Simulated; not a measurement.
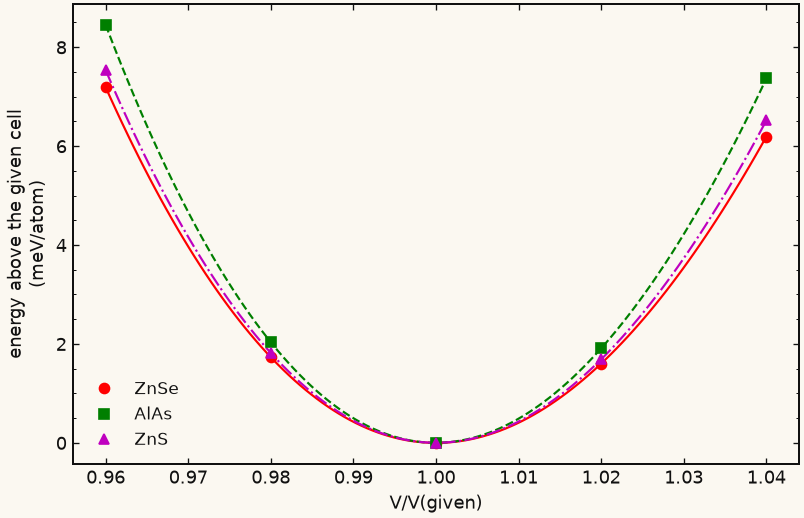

The figure shows the energy above the given cell against V/V(given), with one curve for each compound, for AlAs, ZnS and ZnSe (all in space group F-43m (No. 216)).

How it was computed, with an electronic-structure code: plane-wave density functional theory, PAW datasets, Gaussian smearing 0.05 eV: equation of state, the given cell scaled in volume with shape and atoms relaxed at each volume (as far as symmetry leaves them free); third-order Birch-Murnaghan fit. Level: PBE, no spin polarisation.

```json
{"setting": "PAW set", "value": "soft_2"}
{"setting": "wave cutoff", "value": "420 eV"}
{"setting": "symmetry use", "value": "detected"}
```

Settings that differ: ZnSe: k mesh 10×10×10; AlAs: k mesh 10×10×10; ZnS: k mesh 12×12×12; V(given) differs: ZnSe 23.55 Å³/atom, AlAs 23.50 Å³/atom, ZnS 20.16 Å³/atom.

Order the curves by fitted bulk modulus, smallest first.

ZnSe 56.7, AlAs 67.2, ZnS 69.5 GPa.

Timing: 15 of the runs behind this (PBE single point; inputs of 2 atoms) took 1 to 18 s of wall time each (median 1.8 s), on 2 to 4 threads of Arm Neoverse V2. The hosts were shared, so the times are rough. The program was a development build.
